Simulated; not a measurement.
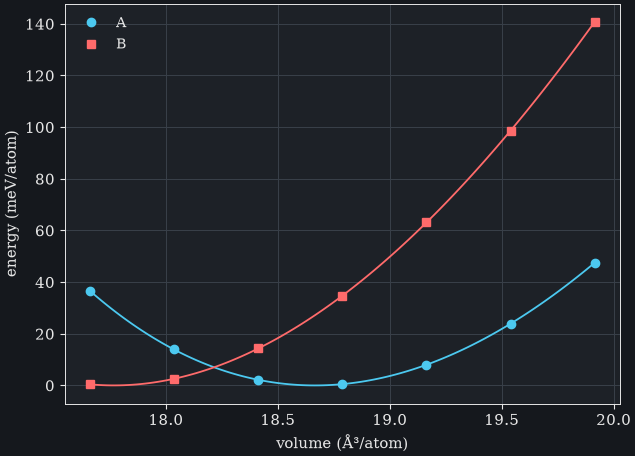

The figure shows the energy against volume, with one curve for each functional, for Ta (space group Fm-3m). The labels are replaced by letters. In alphabetical order the cases are: LDA; r2SCAN.

Method: plane-wave DFT, no spin polarisation; energies at scaled volumes of the given cell, shape and fractions fixed, counted from the fit's minimum, third-order Birch-Murnaghan fit. All runs: no spin polarisation.

- k mesh: 11×11×11
- occupations: Fermi–Dirac
- smearing width: 0.05 eV
- potentials: built-in PAW

Question: Which letter stands for which functional?

Answer: A: r2SCAN; B: LDA.

Timing: 16 timed runs behind this took 0.48 to 8.8 s of wall time each (median 1.2 s), on 2 threads of AMD EPYC 7B13 (Zen 3) or Arm Neoverse V1. The hosts were shared, so the times are rough. The program was a development build.
